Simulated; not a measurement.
# Calculations on WSe₂

### Relaxation

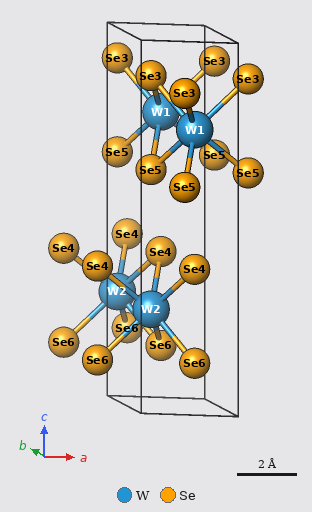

Starting structure of solid WSe2 (set up in P6_3/mmc). A ball-and-stick model of the cell of the calculation, repeated 1 × 2 × 1 with one cell outlined, seen slightly off an axis.

Case: biaxial strain in the a-b plane of +3.0 %; c and atoms relaxed.

All numbers below come from DFT PBEsol, scalar-relativistic, plane waves, PAW.

Input file:
```yaml
crystal:
  lattice:
    - [3.3692287346, 0.0, 0.0]
    - [-1.6846143673, 2.9178376753, 0.0]
    - [0.0, 0.0, 12.9856457766]
  atoms:
    - { symbol: W, position: [0.6666666667, 0.3333333333, 0.75] }
    - { symbol: W, position: [0.3333333333, 0.6666666667, 0.25] }
    - { symbol: Se, position: [0.3333333333, 0.6666666667, 0.8758074924] }
    - { symbol: Se, position: [0.6666666667, 0.3333333333, 0.3758074924] }
    - { symbol: Se, position: [0.3333333333, 0.6666666667, 0.6241925076] }
    - { symbol: Se, position: [0.6666666667, 0.3333333333, 0.1241925076] }
basis:
  ecutwfc: 420
kpoints:
  mp_grid: { grid: [12, 12, 2] }
hamiltonian:
  xc: pbesol
scf:
  occupations: { method: gaussian, width: 0.02 }
output:
  forces: true
  stress: true
  eigenvalues: true
relax:
  adjacent_minimum: "off"
  f_tol: 0.008
  max_steps: 40
  cell: { stress_tol: 0.015, fix: [a, b, gamma] }
```

Command:
```bash
dft run input.yaml --threads 1 --pin off --max-ram 2560MiB --backend cpu --events-out ev --progress --plain --runs-dir out
```

What does the optimiser find from here?

After 2 accepted moves (4 points after the start) the energy has fallen by 0.1 meV per atom. The largest force component goes from 0.071 to 0.00078 eV/Å. The pressure goes from −3.74 to −4.12 GPa. The line search rejected the trial step at point 1 of the run, counted from 0. The SCF was repeated once at an unchanged geometry on a basis and grid sized afresh for the cell, which shifted the energy by less than 0.05 meV per atom at most. No atom moves by more than 0.005 Å relative to the cell. The volume changes by +0.5 %, with a = b unchanged at 3.369 Å, c 12.986 → 13.048 Å (+0.5 %). The space group stays P6_3/mmc (No. 194). Cost: 2.1 min on 1 thread of Intel(R) Xeon(R) Processor @ 2.50GHz (Skylake/Cascade Lake), with other jobs on the host, peak memory 0.55 GiB.

History of the run:

```csv
step,"E − E(0), meV/atom","largest force component, eV/Å","pressure, GPa","volume, Å³/atom",note
0,0.00,0.0713,-3.74,21.277,
1,0.07,0.1021,-4.57,21.361,rejected
2,-0.12,0.0012,-4.08,21.318,
3,-0.13,0.0007,-4.12,21.380,
4,-0.15,0.0008,-4.12,21.380,"same geometry, new basis"
```

### Relaxation

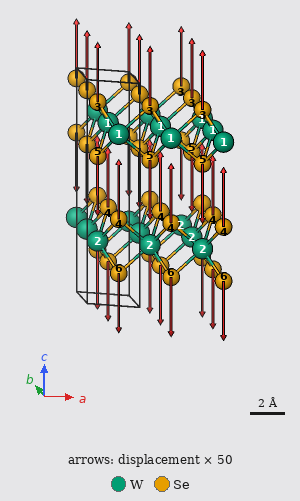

This is a relaxation of a crystal of WSe2 (set up in P6_3/mmc). The starting structure is drawn; red arrows show the displacements (the part carried along by the change of the cell is left out), 50 times their true length.

Style: ball-and-stick. Shown: the cell of the calculation, repeated 3 × 3 × 1 with one cell outlined, slightly off an axis.

These are results of DFT PBEsol, scalar-relativistic, plane waves, PAW, not measurements. Set-up: plane-wave cutoff 420 eV; k-point mesh 12 × 12 × 2; occupations gaussian; smearing width 0.02 eV; no spin polarisation; cell and atoms relaxed; force threshold 0.005 eV/Å; at most 80 steps.

Question: Atoms of which element are displaced furthest, and by how much?

Answer: Selenium: up to 0.074 Å, against 0.000 Å for tungsten.

Question: Describe the change and its energy.

Answer: The energy falls by 52.6 meV per cell of the calculation in 4 accepted moves (6 points after the start). The largest force component goes from 0.093 to 0.00039 eV/Å. The pressure goes from −2.80 to 0.00 GPa. The line search rejected the trial step at point 1 of the run, counted from 0. The SCF was repeated once at an unchanged geometry on a basis and grid sized afresh for the cell, which shifted the energy by 1.5 meV per cell of the calculation at most. The largest moves relative to the cell, 0.074 Å, are those of Se3, Se4, Se5 and Se6. Se5 goes along −c. W stays in place. The volume changes by −6.5 %, with a = b 3.320 → 3.271 Å (−1.5 %), c 13.737 → 13.224 Å (−3.7 %). Near-neighbour distances that change, for instance: W1–Se3 2.537 → 2.524 Å. The space group stays P6_3/mmc (No. 194).

### A change

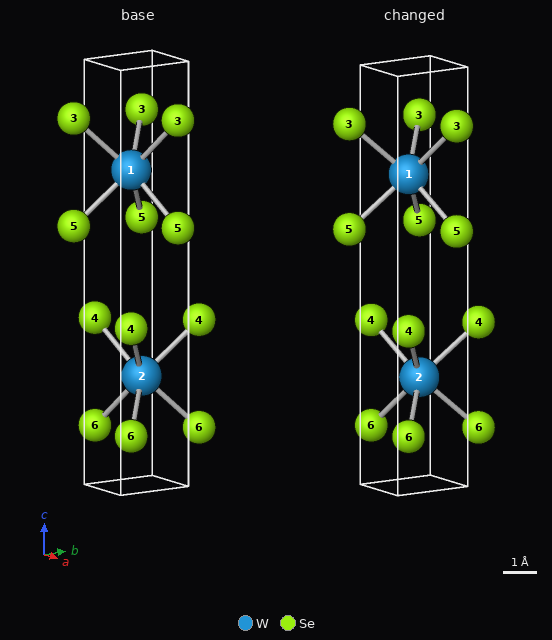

Left: solid WSe$_{2}$ (set up in P6_3/mmc). Right: the same structure after one change, at the same scale. A ball-and-stick model of the cell of the calculation, seen slightly off an axis.

All numbers below come from an electronic-structure code, DFT PBEsol, scalar-relativistic, plane waves, PAW. Set-up: plane-wave cutoff 420 eV; k-point mesh 12 × 12 × 2; occupations gaussian; smearing width 0.02 eV; no spin polarisation.

Q: What was changed?

A: Biaxial strain in the a–b plane, +3.0 %, is applied. The c axis and the atoms are relaxed.

Q: And its effect?

A: Energy change: +24.8 meV per atom. The pressure goes from 0.0 to −4.1 GPa. The principal stresses (compression positive) are 0.0 GPa along c and −6.2 GPa across it. The volume changes by +4.7 %, with a = b 3.271 → 3.369 Å (+3.0 %), c 13.224 → 13.048 Å (−1.3 %). The largest moves relative to the cell, 0.014 Å, are those of Se3, Se4, Se5 and Se6. Se5 goes along +c. W stays in place. Among the bonded contacts that change: Se–W 2.524 → 2.543 Å. The space group stays P6_3/mmc (No. 194).

### Series

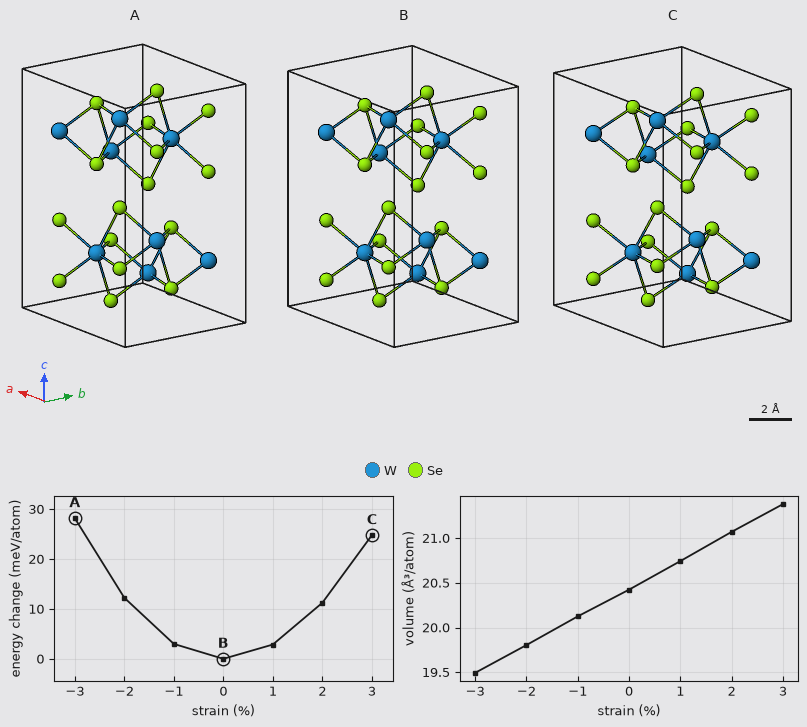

Members of a series of calculations on solid WSe₂ (set up in P6_3/mmc), marked on the first curve. Style: ball-and-stick. Shown: the cell of the calculation, repeated to show the pattern, from a free direction.

These are results of DFT PBEsol, scalar-relativistic, plane waves, PAW, not measurements. Settings: plane-wave cutoff 420 eV; k-point mesh 12 × 12 × 2; occupations gaussian; smearing width 0.02 eV; no spin polarisation.

Describe the series.

Biaxial strain in the a–b plane, c and atoms relaxed. A (strain −3.0 %): energy change 28.2 meV/atom, volume 19.49 Å³ per atom. B (strain 0.0 %): energy change 0.0 meV/atom, volume 20.42 Å³ per atom. C (strain 3.0 %): energy change 24.8 meV/atom, volume 21.38 Å³ per atom. The rest compares A with C. The drawn cell changes as follows: a = b 6.346 → 6.738 Å (+6.2 %), c 13.414 → 13.048 Å (−2.7 %); the volume changes by +9.7 %. Near-neighbour distances before and after: Se–W 2.508 → 2.543 Å.
